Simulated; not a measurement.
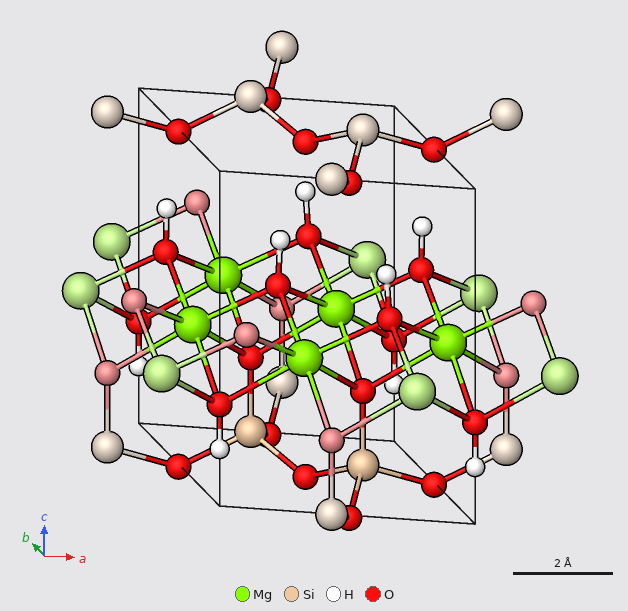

The structure above is drawn in ball-and-stick style and viewed slightly off an axis. Thin lines show the conventional unit cell, with boundary atoms drawn in all their periodic places. Every bond is drawn to its end, so some atoms lie outside the box, in fainter colours.

Mg3Si2H4O9, space group P31m (No. 157), a = 5.302 Å, b = 5.302 Å, c = 7.216 Å, α = 90.00°, β = 90.00°, γ = 120.00°. The cell started as a structure listed in the Materials Project. Earlier steps of the study may have refined or changed the cell and positions. It went into a calculation with the program.

This one geometry was computed with an electronic-structure code (DFT, plane waves, PAW) at four levels of theory: r2SCAN, HSE06, PBE and PBE0.

Question: Which level gives the highest pressure at this volume, and what does that say about its equilibrium volume?

Answer: Highest: PBE (5.7 GPa), which points to the largest equilibrium volume. Lowest, with the smallest volume: r2SCAN (0.8 GPa), HSE06 (0.9 GPa) and PBE0 (0.8 GPa). Levels within 0.5 GPa of each other can't be told apart.

Question: How does the band gap change with the level of theory?

Answer: PBE: a gap of 4.47 eV, indirect, though the smallest direct gap is only 3 meV larger; r2SCAN: a gap of 5.09 eV, indirect, though the smallest direct gap is only 2 meV larger; HSE06: a gap of 6.28 eV, indirect, though the smallest direct gap is only 3 meV larger; PBE0: a gap of 7.03 eV, indirect, though the smallest direct gap is only 2 meV larger.

Question: Collect the results in a table.

Answer:
| level | cutoff (eV) | k-mesh of the run's cell | gap (eV) | pressure (GPa) |
| --- | --- | --- | --- | --- |
| r2SCAN | 500 | 6×6×4 | 5.09 | 0.8 |
| HSE06 | 420 | 6×6×2 | 6.28 | 0.9 |
| PBE | 420 | 6×6×4 | 4.47 | 5.7 |
| PBE0 | 420 | 6×6×2 | 7.03 | 0.8 |

Gaps are taken on the k-mesh, the band path or extra points of each run.

Wall-clock times with 18 atoms in the input: PBE band structure, 7.5 s; r2SCAN single point, 8.6 s; HSE06 single point, 80 s; PBE0 single point, 84 s. They ran on one NVIDIA H100 GPU, with 2 threads of AMD EPYC 7R13 (Zen 3). This isn't a like-for-like benchmark. The hosts were shared, and the program was a development build.
